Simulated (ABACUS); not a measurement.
# A series of single points on BeSe

System: BeSe (F-43m, 2 atoms in the cell).
Method: Kohn-Sham DFT of a periodic cell, PBE, PseudoDojo NC SR 0.4.1 PBE standard, no spin polarisation (ABACUS 3.10.1).

The 7 runs differ only in the geometry, by an even scaling of the cell at fixed fractional positions. The structure derives from an entry of the Crystallography Open Database.

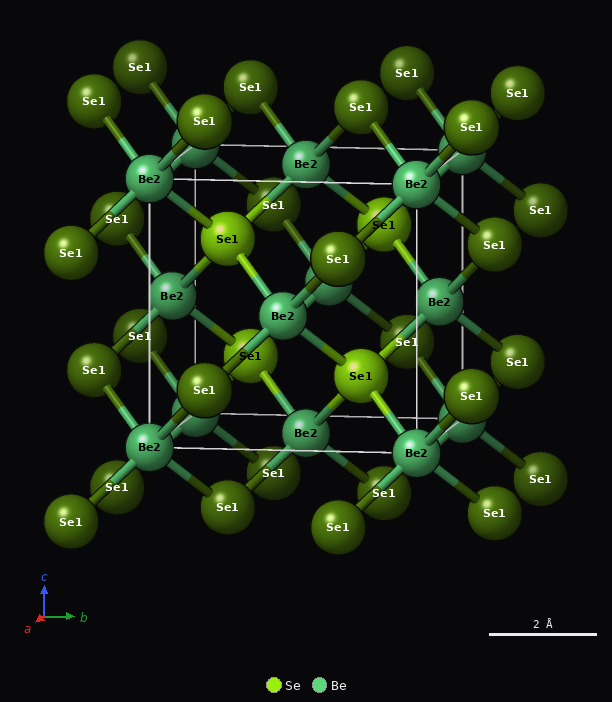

Figure 1. The structure of run 4 (ball-and-stick view of the cell 4 times as large as that of the calculation, set on its symmetry axes, seen at an oblique angle; neighbours outside the cell are drawn fainter; atoms are numbered from 1 in the order of the input).

## Input of run 4
```
INPUT_PARAMETERS
suffix              BeSe
calculation         scf
basis_type          lcao
pseudo_dir          ./
orbital_dir         ./
symmetry            1
dft_functional      pbe
ecutwfc             100
pseudo_rcut         10
nspin               1
nbands              14
ks_solver           genelpa
smearing_method     fd
smearing_sigma      0.00367493
scf_thr             1e-07
scf_nmax            100
mixing_type         broyden
mixing_beta         0.7
cal_force           1
cal_stress          1
out_mul             1
out_chg             1
out_pot             2
out_elf             1
```

## File STRU of run 4
```
ATOMIC_SPECIES
Se 78.9710 Se.upf
Be 9.0122 Be.upf

NUMERICAL_ORBITAL
Se_confined-atom_7au_2s2p2d.orb
Be_confined-atom_7au_3s1p.orb

LATTICE_CONSTANT
1.8897261246

LATTICE_VECTORS
0.0000000000 2.5350000000 2.5350000000
2.5350000000 0.0000000000 2.5350000000
2.5350000000 2.5350000000 0.0000000000

ATOMIC_POSITIONS
Direct

Se
0.0
1
0.7500000000 0.7500000000 0.7500000000 1 1 1

Be
0.0
1
0.0000000000 0.0000000000 0.0000000000 1 1 1
```

## File KPT of run 4
```
K_POINTS
0
Gamma
9 9 9 0 0 0
```

Command:
```bash
OMP_NUM_THREADS=1 mpirun -np 4 abacus > log
```

Run 2 differs from it as follows:
```diff
-out_chg             1
-out_pot             2
-out_elf             1
-0.0000000000 2.5350000000 2.5350000000
-2.5350000000 0.0000000000 2.5350000000
-2.5350000000 2.5350000000 0.0000000000
+0.0000000000 2.5007390434 2.5007390434
+2.5007390434 0.0000000000 2.5007390434
+2.5007390434 2.5007390434 0.0000000000
```

## Results, with one run withheld

| run | volume per atom (Å³) | free energy per atom, from the lowest run given (meV) | pressure (GPa) | gap on the mesh (eV) |
| --- | --- | --- | --- | --- |
| 1 | 15.313 | 93.82 | 14.44 | 2.91 |
| 2 | 15.639 | ? | ? | ? |
| 3 | 15.965 | 45.37 | 9.53 | 3.04 |
| 4 | 16.290 | 28.16 | 7.40 | 3.10 |
| 5 | 16.616 | 15.19 | 5.46 | 3.16 |
| 6 | 16.942 | 5.80 | 3.70 | 3.21 |
| 7 | 17.268 | 0.00 | 2.09 | 3.26 |

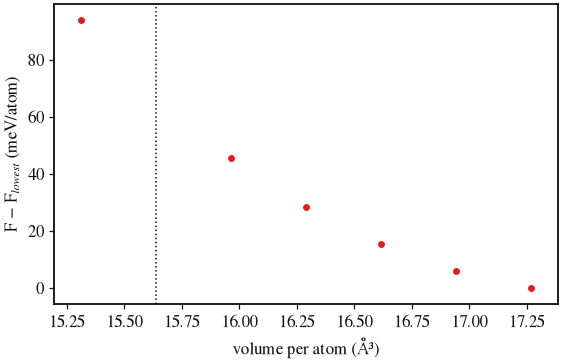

Figure 2. Free energy per atom of the runs given; the dotted line marks run 2.

Estimate the energy of run 2 from the others.

A cubic polynomial in V^(−2/3) (the Birch–Murnaghan form), fitted to the 6 runs given, misses them by at most 0.06 meV per atom. With x = V^(−2/3) − 0.15506 Å⁻², it reads F = 24.3 + 6794.4 x + 4.2189e+05 x² − 1.7805e+05 x³ (meV per atom). At run 2 it gives 67.10 meV per atom, and the run itself gives 67.10. The slope of the fit gives a pressure −dF/dV of 11.87 GPa there, and the run prints 11.87 GPa. The fit has no minimum inside this range. The gap on the mesh goes, without turning, from 2.91 eV in run 1 to 3.26 eV in run 7; run 2 has 2.98 eV. These are gaps of this functional on this mesh, which can miss the band edges; they aren't the measured gap.

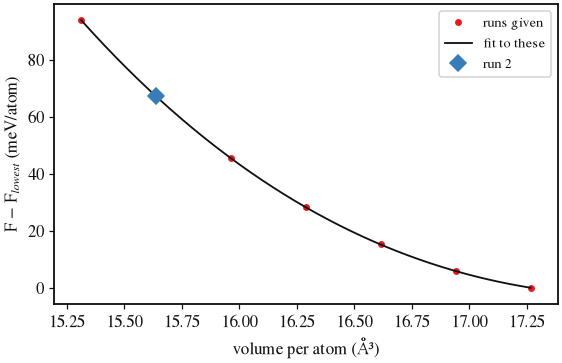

Figure 3. The fit and the withheld run.

## Some lines of the output (run 2)
```
[...]
 E_Fermi        0.7417914826         10.0925908915
 E_Fermi        0.7656992358         10.4178725616
 E_Fermi        0.7762036854         10.5607929298
 E_Fermi        0.7765804484         10.5659190538
 E_Fermi        0.7767575603         10.5683287844
 E_Fermi        0.7768077007         10.5690109796
 E_Fermi        0.7768145443         10.5691040923
 E_Fermi        0.7768131815         10.5690855505
 E_KS(sigma->0) -270.4635596293      -3679.8455123207
 E_Fermi        0.7768129747         10.5690827367
 final etot is -3679.8455123 eV
 EFERMI = 10.569082737 eV
 TOTAL-PRESSURE: 118.692999 KBAR
 !FINAL_ETOT_IS -3679.8455123207413635 eV
```

Notes: Points of doubt noted for this run: home made orbitals.

Wall time of the runs with 2 atoms in the input: PBE equation of state (6 runs), 2.9 to 3.3 s each; PBE single point, 3.4 s. They ran on 4 MPI ranks of AMD EPYC 7B13 (Zen 3). The times give a sense of scale, and aren't a controlled comparison. The hosts were shared, so the times are rough.
